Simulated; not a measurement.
Here is a crystal structure:

```cif
data_structure
_symmetry_space_group_name_H-M 'R -3 m :H'
_symmetry_Int_Tables_number 166
_cell_length_a 2.7701
_cell_length_b 2.7701
_cell_length_c 7.3198
_cell_angle_alpha 90.000
_cell_angle_beta 90.000
_cell_angle_gamma 120.000
_cell_volume 48.64
loop_
_atom_site_label
_atom_site_type_symbol
_atom_site_symmetry_multiplicity
_atom_site_Wyckoff_symbol
_atom_site_fract_x
_atom_site_fract_y
_atom_site_fract_z
_atom_site_occupancy
Co1 Co 3 a 0.00000 0.00000 0.00000 1
O1 O 3 b 0.33333 0.66667 0.16667 1
```

What does this file describe?

Answer. The material is CoO. The lattice is rhombohedral (trigonal R) and the space group R-3m (No. 166). With Z = 3, the cell contains 3 Co, 3 O. The polyhedra are CoO6 octahedra; they share corners and edges. Co sits among six O in an octahedral arrangement at 2.01 Å. About every O there are six Co in an octahedral arrangement at 2.01 Å. Some metal-metal contacts may not be counted. The bonds build a three-dimensional framework.

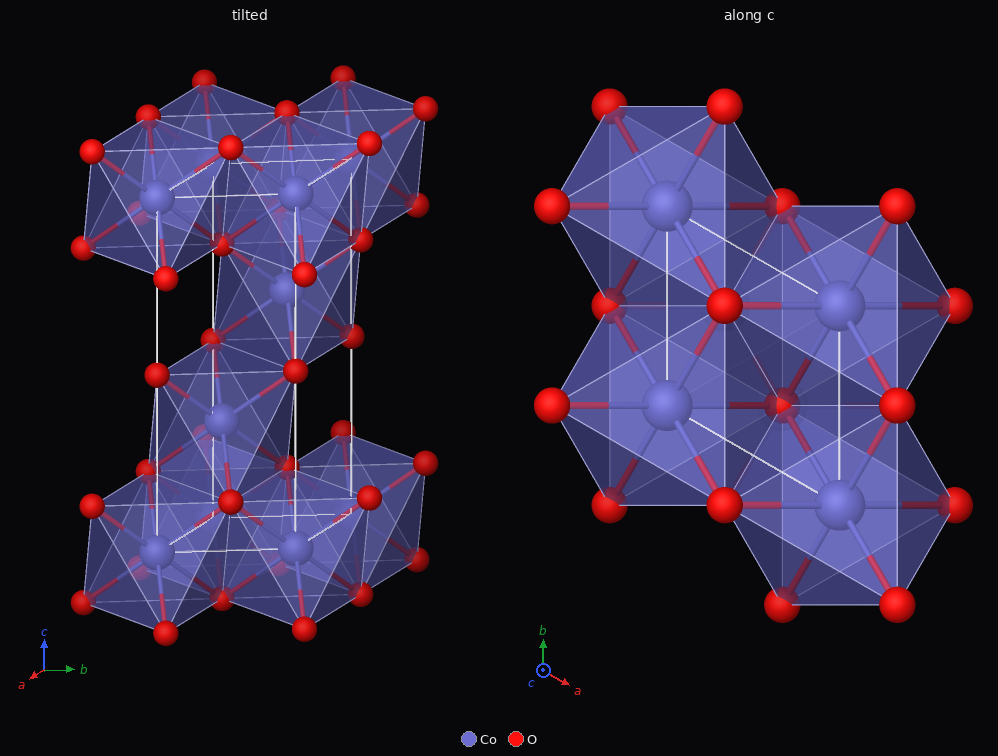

We look at a polyhedral model of the crystal slightly off an axis and along the c axis. The conventional unit cell is drawn as a box. A few atoms beyond the faces are included.

It goes back to a structure listed in the Materials Project. The cell was then strained or its atoms displaced on purpose. It went into a calculation with the program.

At this level of theory the cell isn't at rest (compressed, at 22 GPa), so its distances can differ from those at equilibrium, the more so the softer the solid.

The PBEsol single point behind this (2 atoms in its input) took 20 s of wall time on one thread of Intel Xeon 6975P-C (Granite Rapids), with a peak memory of 0.57 GiB. Command: `dft run input.yaml --threads 1 --pin off --max-ram 2560MiB --backend cpu --events-out ev --progress --plain --runs-dir out`. The host was shared with other jobs. The program was a development build.
